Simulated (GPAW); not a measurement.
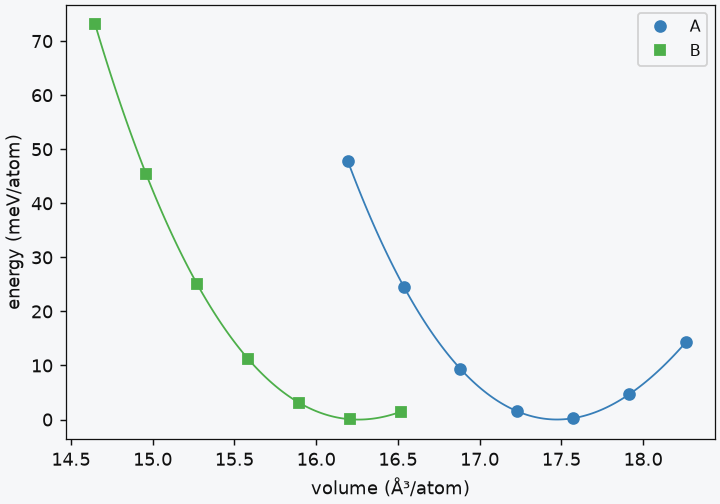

The figure compares two calculations of the energy against volume, each curve from its own zero. The first is for TiAu, space group Pm-3m (No. 221).

The cell holds 2 atoms.

Calculation (GPAW 26.7.0): PAW DFT in plane waves, on a grid or in atomic orbitals, no spin polarisation; energies at scaled volumes of the given cell, shape and fractions fixed, counted from the fit's minimum, third-order Birch-Murnaghan fit. Level: PBE.

```csv
setting,value
k mesh,8×8×8
occupations,Fermi–Dirac
smearing width,0.05 eV
potentials,GPAW PAW data sets (gpaw data 1.2.1)
wave cutoff,600 eV
program settings,basis pw
```

In the second, Ti is replaced by Zn on all its sites, which gives ZnAu in the same structure.

**Which of A and B is the second calculation, and what did the change do?**

B. The equilibrium volume falls from 17.47 to 16.26 Å³/atom (−6.9 %) and the bulk modulus falls from 140 to 117 GPa (−16 %).

For both, limits of the calculation: spin-orbit coupling left out, heavy elements.

V0 and the bulk modulus come from third-order Birch–Murnaghan fits.

Of two timed runs behind this (PBE equation of state; inputs of 2 atoms), the shorter took 94 s of wall time and the longer 1.9 min, on one thread of Arm Neoverse V1 or Arm Neoverse V2. The hosts were shared with other jobs.
